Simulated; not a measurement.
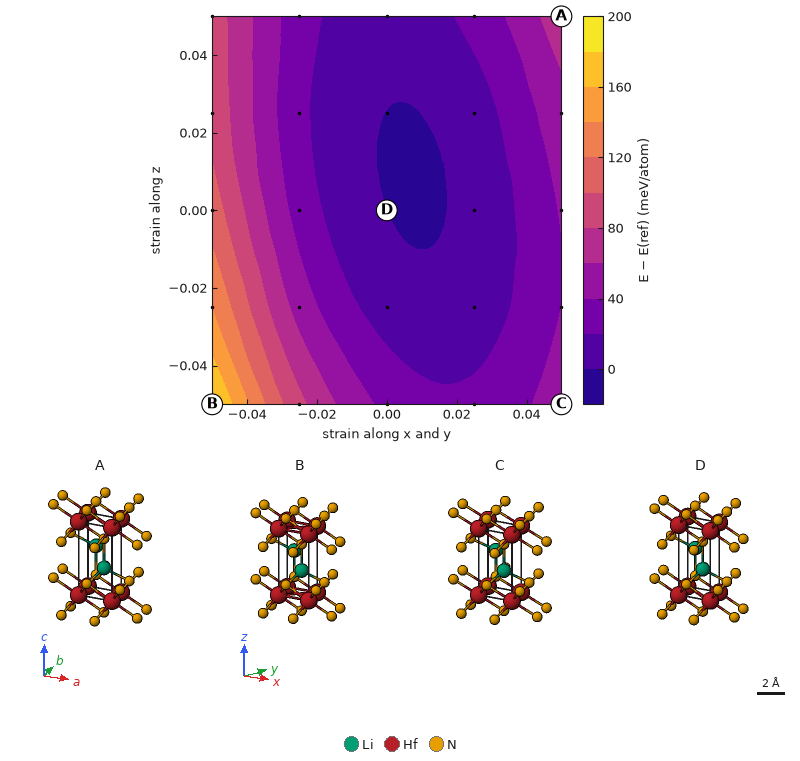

A scan of crystalline Li₂HfN₂ (P-3m1): the cell is strained equally along x and y and separately along z, with the atoms kept at their fractional coordinates. x, y and z are the Cartesian axes of the input. The map is interpolated between the computed points (dots). The lettered frames are marked on it. A ball-and-stick model of the cell of the calculation, seen slightly off an axis.

Level of theory: DFT PBE, scalar-relativistic, plane waves, PAW. Set-up: plane-wave cutoff 420 eV; k-point mesh 9 × 9 × 6; occupations gaussian; smearing width 0.05 eV; no spin polarisation. Energies (free energies at the smearing named) are counted from the cell as listed in its source, which wasn't relaxed.

> Where is the lowest point of the map, and what else does it tell?

In pairs of (strain along x and y; strain along z): the lowest computed point lies at (0.000, 0.025) (−0.2 meV/atom), the highest at (−0.050, −0.050) (183.4 meV/atom). The valley is tilted: raising the in-plane strain is made harder by raising the strain along z. Over the ranges scanned the energy rises more along the first axis, the in-plane strain. The pressure runs from −16.2 GPa at (0.050, 0.050) to 42.5 GPa at (−0.050, −0.050). The frames lie at A (0.050, 0.050): 71.7 meV/atom, B (−0.050, −0.050): 183.4 meV/atom, C (0.050, −0.050): 48.9 meV/atom, D (0.000, 0.000): 0.0 meV/atom.

Cost: 25 of the runs behind this (PBE single point; inputs of 5 atoms) took 3.6 to 4.5 s of wall time each (median 3.9 s), on one thread (processor not recorded). The program was a development build.
